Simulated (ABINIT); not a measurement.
## LaMg3: positron calculation (part 2 of 2)

The same run, continued: LaMg3 (Fm-3m, 4 atoms in the cell); Kohn-Sham DFT of a periodic cell, LDA, JTH PAW LDA v2.0, no spin polarisation (ABINIT 10.8.3); cutoff 408.17 eV, 4×4×4 k-mesh, methfessel-paxton of 0.136 eV. The structure derives from an entry of the Crystallography Open Database.

Geometry of the input (Å; fractional positions):
```
0.0000  3.7465  3.7465
3.7465  0.0000  3.7465
3.7465  3.7465  0.0000
La 0.0000  0.0000  0.0000
Mg 0.7500  0.7500  0.7500
Mg 0.2500  0.2500  0.2500
Mg 0.5000  0.5000  0.5000
```

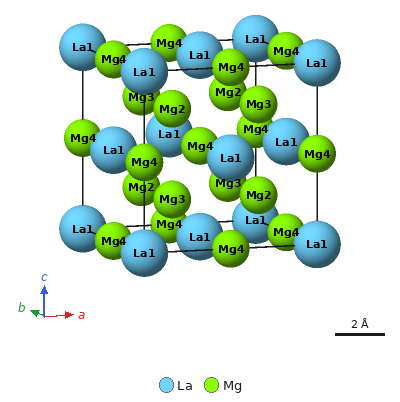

*The structure (spheres-only view of the cell 4 times as large as that of the calculation, set on its symmetry axes, seen slightly off an axis; atoms are numbered from 1 in the order of the input).*

## The program's output, continued
```
 cartesian forces (eV/Angstrom) at end:
    1      0.00000000000000    -0.00000000000000     0.00000000000000
    2      0.00000000000000     0.00000000000000    -0.00000000000000
    3     -0.00000000000000    -0.00000000000000     0.00000000000000
    4      0.00000000000000    -0.00000000000000     0.00000000000000
 frms,max,avg= 1.0818800E-29 2.5544529E-29   0.000E+00  0.000E+00  0.000E+00 e/A
 length scales= 10.012432519445 10.012432519445 10.012432519445 bohr
              =  5.298351111400  5.298351111400  5.298351111400 angstroms
 Fermi (or HOMO) energy (hartree) =   0.14247   Average Vxc (hartree)=  -0.33341
 Eigenvalues (hartree) for nkpt=   8  k points:
 kpt#   1, nband= 28, wtk=  0.01563, kpt=  0.0000  0.0000  0.0000 (reduced coord)
  -2.60598   -2.60486   -2.60484   -1.40821   -1.40821   -1.40821   -1.40724   -1.40724
  -1.40724   -1.40717   -1.40717   -1.40717   -1.06324   -0.46307   -0.46307   -0.46307
  -0.06217    0.11891    0.11891    0.11891    0.17702    0.17749    0.17749    0.19043
   0.19043    0.19043    0.21188    0.21188
      occupation numbers for kpt#   1
   2.00000    2.00000    2.00000    2.00000    2.00000    2.00000    2.00000    2.00000
   2.00000    2.00000    2.00000    2.00000    2.00000    2.00000    2.00000    2.00000
   2.00000    2.00000    2.00000    2.00000    0.00000    0.00000    0.00000    0.00000
   0.00000    0.00000    0.00000    0.00000
 prteigrs : prtvol=0 or 1, do not print more k-points.

--- !EnergyTerms
iteration_state     : {dtset: 1, }
comment             : Components of total free energy in Hartree
kinetic             :  2.01352754782074E+01
hartree             :  5.02650958611410E+01
xc                  : -1.39352869221584E+01
Ewald energy        : -1.08107413918217E+02
psp_core            :  5.57193665407477E+00
local_psp           : -1.52330109202804E+02
PAW spherical_terms : -2.42634508327029E+01
internal            : -2.22663952882460E+02
'-kT*entropy'       :  8.00402954076555E-05
total_energy        : -2.22663872842164E+02
total_energy_eV     : -6.05899264693413E+03
...

--- !EnergyTermsDC
iteration_state     : {dtset: 1, }
comment             : '"Double-counting" decomposition of free energy'
band_energy         : -4.52189851216596E+01
Ewald energy        : -1.08107413918217E+02
psp_core            :  5.57193665407477E+00
xc_dc               : -5.11792012580464E+01
PAW spherical_terms : -2.37302910286650E+01
internal            : -2.22663954672514E+02
'-kT*entropy'       :  8.00402954076555E-05
total_energy_dc     : -2.22663874632218E+02
total_energy_dc_eV  : -6.05899269564398E+03
...

--- !EnergyTermsWithPAWCore
iteration_state     : {dtset: 1, }
comment             : 'Components of total free energy, including PAW core contributions'
Total energy        : -9.08564978821802E+03
Total energy DC     : -9.08564979000807E+03
Total energy (eV)   : -2.47233125682916E+05
Total energy DC (eV): -2.47233125731626E+05
...

 Cartesian components of stress tensor (hartree/bohr^3)
  sigma(1 1)=  9.22863335E-05  sigma(3 2)=  0.00000000E+00
  sigma(2 2)=  9.22863335E-05  sigma(3 1)=  0.00000000E+00
  sigma(3 3)=  9.22863335E-05  sigma(2 1)=  0.00000000E+00

-Cartesian components of stress tensor (GPa)         [Pressure= -2.7152E+00 GPa]
- sigma(1 1)=  2.71515767E+00  sigma(3 2)=  0.00000000E+00
- sigma(2 2)=  2.71515767E+00  sigma(3 1)=  0.00000000E+00
- sigma(3 3)=  2.71515767E+00  sigma(2 1)=  0.00000000E+00

================================================================================
== DATASET  2 ==================================================================

--- !DatasetInfo
iteration_state: {dtset: 2, }
dimensions: {natom: 4, nkpt: 1, mband: 1, nsppol: 1, nspinor: 1, nspden: 1, mpw: 995, }
cutoff_energies: {ecut:  15.0, pawecutdg:  30.0, }
electrons: {nelect:   1.00000000E+00, charge:   0.00000000E+00, occopt:   2.00000000E+00, tsmear:   1.00000000E-02, }
meta: {optdriver: 0, ionmov: 0, optcell: 0, iscf: 17, paral_kgb: 0, }
...

 mkfilename : getden/=0, take file _DEN from output of DATASET   1.

 Exchange-correlation functional for the present dataset will be:
  LDA: Perdew-Wang 92 LSD fit to Ceperley-Alder data - ixc=7
  J.P.Perdew and Y.Wang, PRB 45, 13244 (1992)

 Real(R)+Recip(G) space primitive vectors, cartesian coordinates (Bohr,Bohr^-1):
 R(1)=  0.0000000  7.0798589  7.0798589  G(1)= -0.0706229  0.0706229  0.0706229
 R(2)=  7.0798589  0.0000000  7.0798589  G(2)=  0.0706229 -0.0706229  0.0706229
 R(3)=  7.0798589  7.0798589  0.0000000  G(3)=  0.0706229  0.0706229 -0.0706229
 Unit cell volume ucvol=  7.0974740E+02 bohr^3
 Angles (23,13,12)=  6.00000000E+01  6.00000000E+01  6.00000000E+01 degrees

 Coarse grid specifications (used for wave-functions):

 getcut: wavevector=  0.0000  0.0000  0.0000  ngfft=  36  36  36
         ecut(hartree)=     15.000   => boxcut(ratio)=   2.06230

 Fine grid specifications (used for densities):

 getcut: wavevector=  0.0000  0.0000  0.0000  ngfft=  50  50  50
         ecut(hartree)=     30.000   => boxcut(ratio)=   2.02618

--- Pseudopotential description ------------------------------------------------
- pspini: atom type   1  psp file is ./La.LDA_PW-JTH.xml
 Pseudopotential format is: paw10
 basis_size (lnmax)=  8 (lmn_size= 32), orbitals=   0   0   1   1   2   2   3   3
 Spheres core radius: rc_sph= 2.51647158
 Shapefunction is SIN type: shapef(r)=[sin(pi*r/rshp)/(pi*r/rshp)]**2
 Radius for shape functions =  1.95079210
 Compensation charge density is not taken into account in XC energy/potential

- pspini: atom type   2  psp file is ./Mg.LDA_PW-JTH.xml
 Pseudopotential format is: paw10
 basis_size (lnmax)=  4 (lmn_size=  8), orbitals=   0   0   1   1
 Spheres core radius: rc_sph= 1.90157919
 Shapefunction is SIN type: shapef(r)=[sin(pi*r/rshp)/(pi*r/rshp)]**2
 Radius for shape functions =  1.70710089
 Compensation charge density is not taken into account in XC energy/potential

--------------------------------------------------------------------------------

================================================================================

--- !BeginCycle
iteration_state: {dtset: 2, }
solver: {iscf: 17, nstep: 80, nline: 10, wfoptalg: 10, }
tolerances: {toldfe: 1.00E-07, }
...

     iter   Etot(hartree)      deltaE(h)  residm     nres2
 ETOT  1  -222.77576246519    -2.228E+02 2.857E-01 6.818E-02
 ETOT  2  -223.03379570569    -2.580E-01 2.025E-02 1.320E-02
 ETOT  3  -223.03493062945    -1.135E-03 2.698E-05 5.115E-03
 ETOT  4  -223.03492936002     1.269E-06 2.501E-08 3.441E-04
 ETOT  5  -223.03493102361    -1.664E-06 2.559E-11 1.809E-04
 ETOT  6  -223.03493119323    -1.696E-07 1.096E-13 4.147E-06
 ETOT  7  -223.03493114783     4.540E-08 1.246E-16 1.462E-07
 ETOT  8  -223.03493116343    -1.560E-08 2.542E-17 6.033E-09

 At SCF step    8, etot is converged :
  for the second time, diff in etot=  1.560E-08 < toldfe=  1.000E-07

--- !ResultsGS
iteration_state: {dtset: 2, }
comment   : Summary of ground state results
lattice_vectors:
- [  0.0000000,   7.0798589,   7.0798589, ]
- [  7.0798589,   0.0000000,   7.0798589, ]
- [  7.0798589,   7.0798589,   0.0000000, ]
lattice_lengths: [  10.01243,   10.01243,   10.01243, ]
lattice_angles: [ 60.000,  60.000,  60.000, ] # degrees, (23, 13, 12)
lattice_volume:   7.0974740E+02
convergence: {deltae: -1.560E-08, res2:  6.033E-09, residm:  2.542E-17, diffor:  0.000E+00, }
etotal    :  -2.23034931E+02
entropy   :   0.00000000E+00
fermie    :  -3.71056998E-01
cartesian_stress_tensor: null
pressure_GPa: null
xred      :
- [  0.0000E+00,   0.0000E+00,   0.0000E+00, La]
- [  7.5000E-01,   7.5000E-01,   7.5000E-01, Mg]
- [  2.5000E-01,   2.5000E-01,   2.5000E-01, Mg]
- [  5.0000E-01,   5.0000E-01,   5.0000E-01, Mg]
cartesian_forces: null
force_length_stats: {min: null, max: null, mean: null, }
...

 Integrated electronic density in atomic spheres:
 ------------------------------------------------
 Atom  Sphere_radius  Integrated_density
    1        2.51647          0.02084329
    2        1.90158          0.01551975
    3        1.90158          0.01551975
    4        1.90158          0.01790584

--------------------------------------------------------------------------------
 Results for electron-positron annihilation:

2 computations of positron lifetime have been performed (with different enhancement factors).

########## Lifetime computation 1

 # Zero-positron density limit of Arponen and Pajanne provided by Boronski & Nieminen
   + GGA corrections
   Ref.: Boronski and R.M. Nieminen, Phys. Rev. B 34, 3820 (1986)
         B. Barbiellini, M.J. Puska, T. Torsti and R.M.Nieminen, Phys. Rev. B 51, 7341 (1995)
 # Enhancement factor of Boronski & Nieminen
   Ref.: Boronski and R.M. Nieminen, Phys. Rev. B 34, 3820 (1986)

 Positron lifetime                         (ps)   =  2.49059095E+02
 Positron lifetime with IPM for core elec. (ps)   =  2.49401019E+02
 Annihilation rate                         (ns-1) =  4.01511136E+00
 Annihilation rate with IPM for core elec. (ns-1) =  4.00960671E+00

 Annihilation rate core/valence decomposition:
   Core    contribution to ann.rate          (ns-1) =  2.19794118E-02
   Valence contribution to ann.rate          (ns-1) =  3.99313195E+00
   Core    contribution to ann.rate with IPM (ns-1) =  1.49849574E-02
   Valence contribution to ann.rate with IPM (ns-1) =  3.99462175E+00

 Annihilation rate PAW decomposition:
   Plane-wave contribution to ann.rate          (ns-1) =  3.96234580E+00
   Plane-wave valence contribution to ann.rate  (ns-1) =  3.95088831E+00
   On-site core contribution to ann.rate        (ns-1) =  1.05219190E-02
   On-site valence contribution to ann.rate     (ns-1) =  4.22436386E-02
   Plane-wave contribution to ann.rate with IPM (ns-1) =  3.95798911E+00
   Plane-wave core contrb. to ann.rate with IPM (ns-1) =  5.62381133E-03

########## Lifetime computation 2

 # Zero-positron density limit of Arponen and Pajanne provided by Boronski & Nieminen
   + GGA corrections
   Ref.: Boronski and R.M. Nieminen, Phys. Rev. B 34, 3820 (1986)
         B. Barbiellini, M.J. Puska, T. Torsti and R.M.Nieminen, Phys. Rev. B 51, 7341 (1995)
 # Enhancement factor of Boronski & Nieminen IN THE RPA LIMIT
   Ref.: Boronski and R.M. Nieminen, Phys. Rev. B 34, 3820 (1986)

 Positron lifetime                         (ps)   =  2.32054975E+02
 Positron lifetime with IPM for core elec. (ps)   =  2.32036536E+02
 Annihilation rate                         (ns-1) =  4.30932369E+00
 Annihilation rate with IPM for core elec. (ns-1) =  4.30966613E+00

 Annihilation rate core/valence decomposition:
   Core    contribution to ann.rate          (ns-1) =  1.05219295E-02
   Valence contribution to ann.rate          (ns-1) =  4.29880176E+00
   Core    contribution to ann.rate with IPM (ns-1) =  9.36114611E-03
   Valence contribution to ann.rate with IPM (ns-1) =  4.30030499E+00

 Annihilation rate PAW decomposition:
   Plane-wave contribution to ann.rate          (ns-1) =  4.25678731E+00
   Plane-wave valence contribution to ann.rate  (ns-1) =  4.25678731E+00
   On-site core contribution to ann.rate        (ns-1) =  1.05219295E-02
   On-site valence contribution to ann.rate     (ns-1) =  4.20144502E-02
   Plane-wave contribution to ann.rate with IPM (ns-1) =  4.25827767E+00
   Plane-wave core contrb. to ann.rate with IPM (ns-1) =  0.00000000E+00

      (*) IPM=Independent particle Model

================================================================================

 ----iterations are completed or convergence reached----

 Mean square residual over all n,k,spin=   25.424E-18; max=  25.424E-18
 reduced coordinates (array xred) for    4 atoms
       0.000000000000      0.000000000000      0.000000000000
       0.750000000000      0.750000000000      0.750000000000
       0.250000000000      0.250000000000      0.250000000000
       0.500000000000      0.500000000000      0.500000000000
 rms dE/dt=  0.0000E+00; max dE/dt=  0.0000E+00; dE/dt below (all hartree)
    1       0.000000000000      0.000000000000      0.000000000000
    2       0.000000000000      0.000000000000      0.000000000000
    3       0.000000000000      0.000000000000      0.000000000000
    4       0.000000000000      0.000000000000      0.000000000000

 cartesian coordinates (angstrom) at end:
    1      0.00000000000000     0.00000000000000     0.00000000000000
    2      5.61975000007424     5.61975000007424     5.61975000007424
    3      1.87325000002475     1.87325000002475     1.87325000002475
    4      3.74650000004950     3.74650000004950     3.74650000004950
 length scales= 10.012432519445 10.012432519445 10.012432519445 bohr
              =  5.298351111400  5.298351111400  5.298351111400 angstroms
 Fermi (or HOMO) energy (hartree) =  -0.37106   Average Vxc (hartree)=  -0.29049
 Eigenvalues (hartree) for nkpt=   1  k points:
 kpt#   1, nband=  1, wtk=  1.00000, kpt=  0.0000  0.0000  0.0000 (reduced coord)
  -0.37106

--- !EnergyTerms
iteration_state     : {dtset: 2, }
comment             : Components of total free energy in Hartree
kinetic             :  4.88884229717823E-02
local_psp           : -4.27067148993294E-01
PAW spherical_terms :  6.02883904157063E-03
positronic          : -3.72149886979936E-01
electronic          : -2.22663874632218E+02
electron_positron_interaction:  1.12937339036513E-03
total_energy        : -2.23034895145808E+02
total_energy_eV     : -6.06908867814445E+03
...

--- !EnergyTermsDC
iteration_state     : {dtset: 2, }
comment             : '"Double-counting" decomposition of free energy'
band_energy         : -3.71056998279940E-01
PAW spherical_terms :  0.00000000000000E+00
electron_positron_dc: -1.12890632141435E-03
positronic          : -3.72185904601361E-01
electronic          : -2.22663874632218E+02
electron_positron_interaction:  1.12937339036513E-03
total_energy_dc     : -2.23034931163429E+02
total_energy_dc_eV  : -6.06908965823385E+03
...

== END DATASET(S) ==============================================================
================================================================================

 -outvars: echo values of variables after computation  --------
            acell      1.0012432519E+01  1.0012432519E+01  1.0012432519E+01 Bohr
           etotal1    -2.2266387463E+02
           etotal2    -2.2303493116E+02
            fcart1     9.7495345432E-32 -3.2498448477E-32  1.1606588742E-31
                       3.0177130729E-31  9.7495345432E-32 -3.4819766226E-31
                      -4.9676199815E-31 -3.2498448477E-32  1.1606588742E-31
                       9.7495345432E-32 -3.2498448477E-32  1.1606588742E-31
            fcart2     9.9999999999E+99  9.9999999999E+99  9.9999999999E+99
                       9.9999999999E+99  9.9999999999E+99  9.9999999999E+99
                       9.9999999999E+99  9.9999999999E+99  9.9999999999E+99
                       9.9999999999E+99  9.9999999999E+99  9.9999999999E+99
            rprim      0.0000000000E+00  7.0710678120E-01  7.0710678120E-01
                       7.0710678120E-01  0.0000000000E+00  7.0710678120E-01
                       7.0710678120E-01  7.0710678120E-01  0.0000000000E+00
           strten1     9.2286333489E-05  9.2286333489E-05  9.2286333489E-05
                       0.0000000000E+00  0.0000000000E+00  0.0000000000E+00
           strten2     9.9999999999E+99  9.9999999999E+99  9.9999999999E+99
                       9.9999999999E+99  9.9999999999E+99  9.9999999999E+99
           xangst      0.0000000000E+00  0.0000000000E+00  0.0000000000E+00
                       5.6197500001E+00  5.6197500001E+00  5.6197500001E+00
                       1.8732500000E+00  1.8732500000E+00  1.8732500000E+00
                       3.7465000000E+00  3.7465000000E+00  3.7465000000E+00
             xred      0.0000000000E+00  0.0000000000E+00  0.0000000000E+00
                       7.5000000000E-01  7.5000000000E-01  7.5000000000E-01
                       2.5000000000E-01  2.5000000000E-01  2.5000000000E-01
                       5.0000000000E-01  5.0000000000E-01  5.0000000000E-01
 Calculation completed.
```

## Key numbers

| quantity | value |
| --- | --- |
| outcome | converged |
| space group (tolerance 0.01 Å) | Fm-3m (225) |
| electrons treated | 41 |
| free energy | −6058.9927 eV |
| positron lifetime (one of the program's estimates) | 232.1 ps |
| Fermi energy of the self-consistent step | 3.877 eV |
| gap on the k-point mesh | none (metallic) |
| pressure | −2.72 GPa |
| largest force (length of the vector) | under 0.001 eV/Å |
| wall time | 21 s |
| peak memory | 0.11 GiB |

Points of doubt noted for this run: cutoff too low for stress; PAW basis incomplete for positron.

Hardware used: one thread of Arm Neoverse V1. The host was shared with other jobs.
